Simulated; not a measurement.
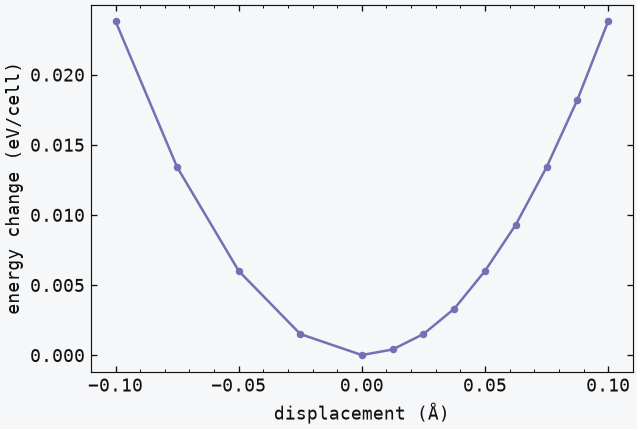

The figure shows the energy change against displacement for TiAl, space group P4/mmm (No. 123).

The given structure:
```
CELL_PARAMETERS angstrom
2.83730 0.00000 0.00000
0.00000 2.83730 0.00000
0.00000 0.00000 4.05910
ATOMIC_POSITIONS crystal
Ti 0.00000 0.00000 0.00000
Al 0.50000 0.50000 0.50000
```

Computed with an electronic-structure code: all atoms of one element of a crystal moved along a line, all else fixed, by plane-wave density functional theory with PAW datasets, free energies less that of the undisturbed cell, pressure positive in compression; scalar-relativistic. Level: r2SCAN, no spin polarisation.

wave cutoff 500 eV; k mesh 16×16×12; occupations Gaussian; smearing width 0.15 eV; k shift (0, 0, 0) (mesh steps); start as given; moved element Al; direction (−1, 0, 0) (Cartesian unit vector).

The points at displacement −0.075, −0.025, 0.05 and 0.1 follow from computed ones by symmetry.

From this curve and the settings, what does the calculation give for the force along the direction (sum over moved atoms) and pressure at the same points?

The force along the direction (sum over moved atoms) falls from 0.4739 eV/Å at displacement −0.1000 Å to −0.4739 eV/Å at 0.1000 Å, and changes sign near 0.000 Å. The pressure goes from −1.780 GPa at displacement −0.1000 Å to −1.780 GPa at 0.1000 Å, not monotonically, with a low of −2.033 GPa at 0.0000 Å.

```csv
displacement (Å),force along the direction (sum over moved atoms) (eV/Å),pressure (GPa)
-0.1000,0.4739,-1.780
-0.0750,0.3563,-1.891
-0.0500,0.2379,-1.969
-0.0250,0.1191,-2.017
0.0000,0.0000,-2.033
0.0125,-0.0596,-2.029
0.0250,-0.1191,-2.017
0.0375,-0.1786,-1.997
0.0500,-0.2379,-1.969
0.0625,-0.2972,-1.934
0.0750,-0.3563,-1.891
0.0875,-0.4152,-1.839
0.1000,-0.4739,-1.780
```

Note: reference crystal is not relaxed.

Timing: 9 of the runs behind this (r2SCAN single point; inputs of 2 atoms) took 20 s to 2 min of wall time each (median 90 s), on one thread of Arm Neoverse V2 or Intel Xeon at 2.5 GHz (Skylake/Cascade Lake). Launch command: `dft run input.yaml --threads 1 --pin off --max-ram 2560MiB --backend cpu --events-out ev --progress --plain --runs-dir out`. The hosts were shared, and the program was a development build.
